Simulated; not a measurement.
YSb: several calculations on one system

**1. Relaxation**

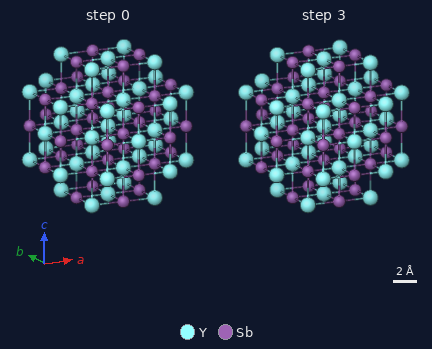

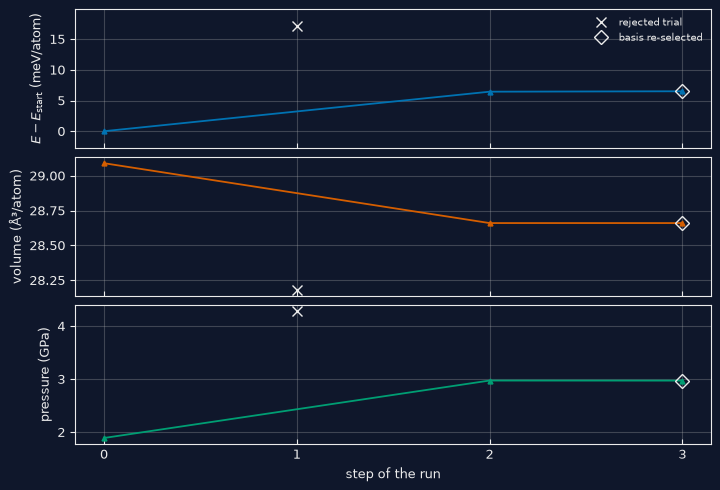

First and last geometry of a relaxation of crystalline YSb (set up in Fm-3m), with the history of the run. The picture is a ball-and-stick view of the conventional cell (4 times the calculation's cell), seen slightly off an axis. Lengths and directions refer to the drawn axes.

Case: relaxed at 3 GPa.

Theory: DFT r2SCAN, scalar-relativistic, plane waves, PAW.

The input:
```yaml
crystal:
  lattice:
    - [0.0, 3.075487345, 3.075487345]
    - [3.075487345, 0.0, 3.075487345]
    - [3.075487345, 3.075487345, 0.0]
  atoms:
    - { symbol: "Y", position: [0.5, 0.5, 0.5] }
    - { symbol: Sb, position: [0.0, 0.0, 0.0] }
basis:
  ecutwfc: 500
kpoints:
  mp_grid: { grid: [12, 12, 12] }
hamiltonian:
  xc: r2scan
scf:
  occupations: { method: gaussian, width: 0.1 }
output:
  forces: true
  stress: true
  eigenvalues: true
relax:
  adjacent_minimum: "off"
  f_tol: 0.008
  max_steps: 50
  cell: { stress_tol: 0.08, p_target: 3.0 }
```

Run as
```bash
dft run input.yaml --threads 1 --pin off --max-ram 2560MiB --backend cpu --events-out ev --progress --plain --runs-dir out
```

### What do the curves and the structures tell?

It converged. The atoms keep their places relative to the cell (all moves are under 0.005 Å). Cell: a = b = c 6.151 → 6.121 Å (−0.5 %). Volume −1.5 %. Among the contacts that change: Y1–Sb2 3.075 → 3.060 Å. The space group stays Fm-3m (No. 225). After 1 accepted move (3 points after the start) the energy has risen by 6.5 meV per atom. With the target pressure of 3 GPa, the enthalpy E + pV changes by −1.5 meV per atom. All forces vanish by symmetry, so only the cell relaxes. The pressure goes from 1.89 to 2.97 GPa. The line search rejected the trial step at point 1 of the run, counted from 0. The SCF was repeated once at an unchanged geometry on a basis and grid sized afresh for the cell, which shifted the energy by 0.1 meV per atom at most.

**2. Relaxation**

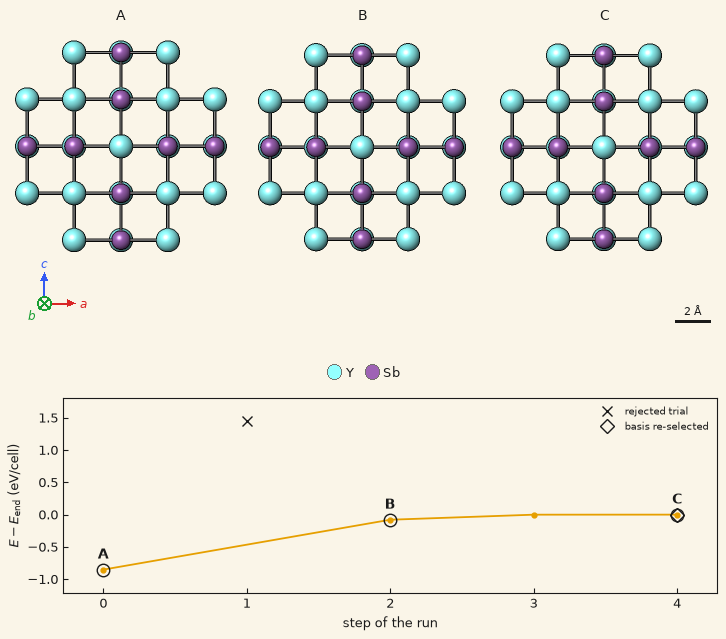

Frames of a relaxation of solid YSb (set up in Fm-3m), marked on the history of the run. A ball-and-stick model of the conventional cell (4 times the calculation's cell), seen along the b axis. Lengths and directions refer to the drawn axes.

Case: relaxed at 60 GPa.

Method: DFT r2SCAN, scalar-relativistic, plane waves, PAW. (plane-wave cutoff 500 eV; k-point mesh 14 × 14 × 14; occupations gaussian; smearing width 0.1 eV; target pressure 60 GPa; no spin polarisation; cell and atoms relaxed; force threshold 0.008 eV/Å; at most 50 steps)

### What happens along the run?

The energy rises by 0.852 eV per cell of the calculation in 2 accepted moves (4 points after the start). With the target pressure of 60 GPa, the enthalpy E + pV changes by −0.126 eV per cell of the calculation. All forces vanish by symmetry, so only the cell relaxes. Pressure: 45.07 GPa at the start and 60.07 GPa at the end. The line search rejected the trial step at point 1 of the run, counted from 0. The SCF was repeated once at an unchanged geometry on a basis and grid sized afresh for the cell, which shifted the energy by 0.6 meV per cell of the calculation at most. No atom moves by more than 0.005 Å relative to the cell. The volume changes by −6.2 %, with a = b = c 5.514 → 5.397 Å (−2.1 %). Near-neighbour distances that change, for instance: Sb–Y 2.757 → 2.699 Å. The space group stays Fm-3m (No. 225). From step 0 to 2: volume −5.7 %, energy +0.773 eV per cell of the calculation. From step 2 to 4: volume −0.5 %, energy +79.0 meV per cell of the calculation.

```csv
step,"E − E(0), meV/atom","pressure, GPa","volume, Å³/atom",note
0,0.00,45.07,20.956,
1,1147.45,84.82,18.038,rejected
2,386.38,58.72,19.756,
3,425.54,60.08,19.651,
4,425.86,60.07,19.651,"same geometry, new basis"
```

**3. Series**

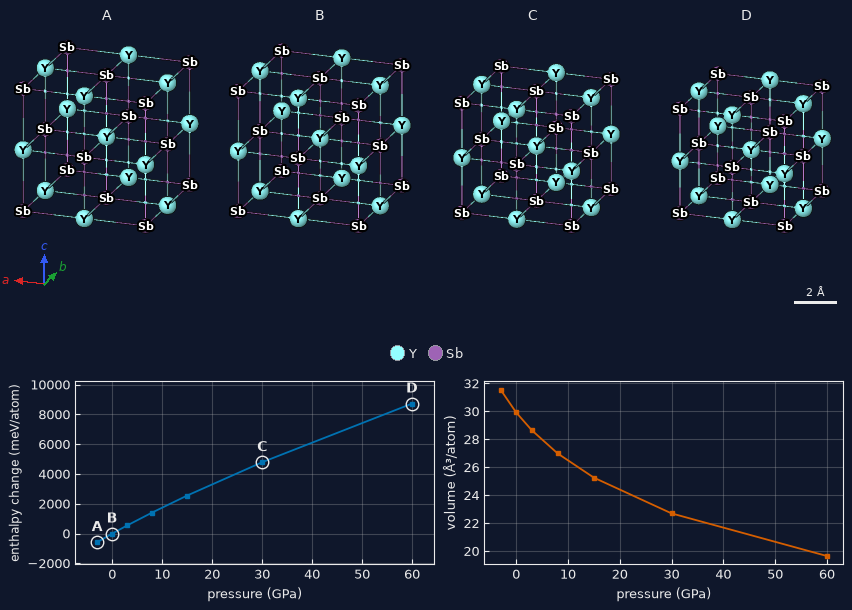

Members of a series of calculations on a crystal of YSb (set up in Fm-3m), marked on the first curve. The picture is a ball-and-stick view of the conventional cell (4 times the calculation's cell), seen from a free direction. Lengths and directions refer to the drawn axes.

The calculation used an electronic-structure code, DFT r2SCAN, scalar-relativistic, plane waves, PAW. Settings: plane-wave cutoff 500 eV; occupations gaussian; smearing width 0.1 eV; no spin polarisation. The k-mesh is chosen for each cell (12×12×12, 14×14×14).

Describe the series.

The structure is relaxed at several pressures. A (pressure −3.0 GPa): enthalpy change −575 meV/atom, volume 31.55 Å³ per atom. B (pressure 0.0 GPa): enthalpy change 0.0 meV/atom, volume 29.93 Å³ per atom. C (pressure 30.0 GPa): enthalpy change 4791 meV/atom, volume 22.70 Å³ per atom. D (pressure 60.0 GPa): enthalpy change 8730 meV/atom, volume 19.65 Å³ per atom. The rest compares A with D. The volume changes by −37.7 %, with a = b = c 6.320 → 5.397 Å (−14.6 %). Some distances before and after: Sb–Y 3.160 → 2.699 Å.

Run times: 7 of the runs behind this (inputs of 2 atoms) needed 39 s to 1.7 min of wall time each (median 47 s), on one thread of Arm Neoverse V1 or Intel Xeon at 2.5 GHz (Skylake/Cascade Lake). Of these: r2SCAN cell relaxation, 1.7 min. The hosts were shared, and the program was a development build.
